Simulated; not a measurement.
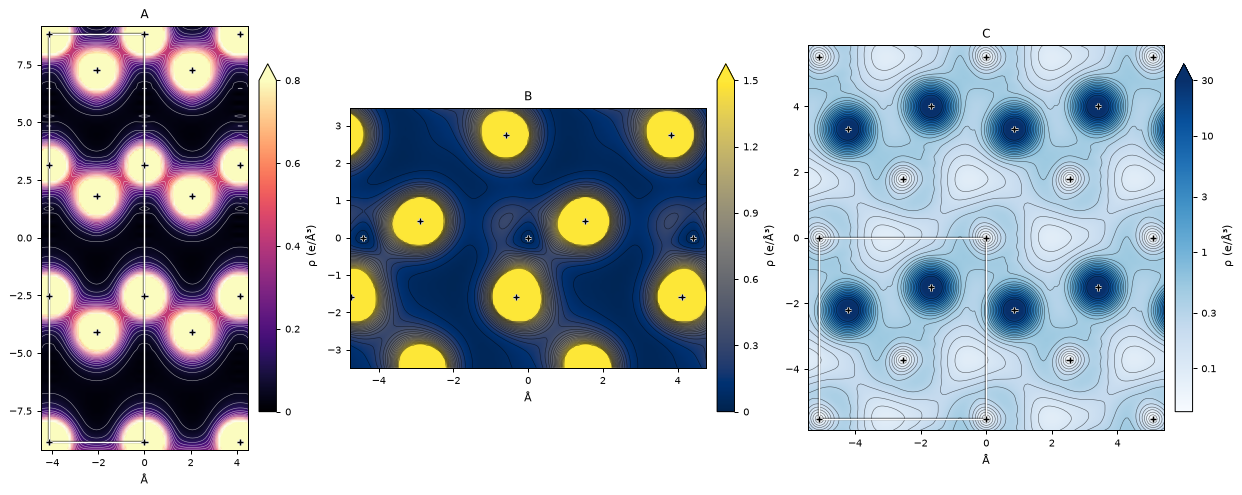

The valence pseudo-density of 3 systems, each on a plane through atoms (crosses mark nuclei in the plane).

All numbers below come from an electronic-structure code, DFT PBEsol, scalar-relativistic, plane waves, PAW.

System 1: SiO$_{2}$, the (101) plane of the conventional cell. Space group P3₂21; computed pressure about 25 GPa in this cell.

```
Si O
1.0
     4.42348    0.00000    0.00000
    -2.21174    3.83085    0.00000
     0.00000    0.00000    4.95383
Si O
3 6
Direct
  0.42719 0.00000 0.66667
  0.00000 0.42719 0.33333
  0.57281 0.57281 0.00000
  0.37543 0.32041 0.74788
  0.67959 0.05502 0.41455
  0.94498 0.62457 0.08122
  0.32041 0.37543 0.25212
  0.05502 0.67959 0.58545
  0.62457 0.94498 0.91878
```

System 2: InGaAs$_{2}$, the (100) plane of the conventional cell. Space group P-4m2; a generated structure, not necessarily the stable one.

System 3: SiNi, the (010) plane of the conventional cell. Space group Pnma; computed without spin polarisation.

```xyz
8
Lattice="5.0841 0.0000 0.0000 0.0000 3.3649 0.0000 0.0000 0.0000 5.5197" Properties=species:S:1:pos:R:3 pbc="T T T"
Si    1.6329    2.5236    0.4813
Si    0.9092    0.8412    3.2412
Si    4.1749    2.5236    2.2785
Si    3.4513    0.8412    5.0384
Ni    0.0476    0.8412    1.0344
Ni    2.4944    2.5236    3.7943
Ni    2.5897    0.8412    1.7254
Ni    5.0365    2.5236    4.4852
```

**Which map belongs to which system?**

Panel A is system 2, InGaAs$_{2}$: the plane holds In, Ga and As. Ga–As (2.48 Å): ρ at the midpoint is about 0.47 e/Å³. Panel B is system 1, SiO$_{2}$: the plane holds Si and O. Si–O (1.61 Å): ρ is about 1.3 e/Å³ halfway. Panel C is system 3, SiNi: the plane holds Si and Ni. Si–Ni (2.26 Å): the density is about 0.51 e/Å³ at the midpoint.

Wall times: PBEsol relaxation (9 atoms), 6.5 s on 4 threads; PBEsol cell relaxation (2 runs, 8 to 12 atoms), 35 to 36 s each on 8 threads. They ran on Intel Xeon 6975P-C (Granite Rapids). Launch command of the longest: `dft run input.yaml --threads 8 --pin off --max-ram 32768MiB --backend cpu --events-out ev --progress --plain --runs-dir out`. Each time covers all that its run computed. The hosts were shared, so the times are rough. The program was a development build.
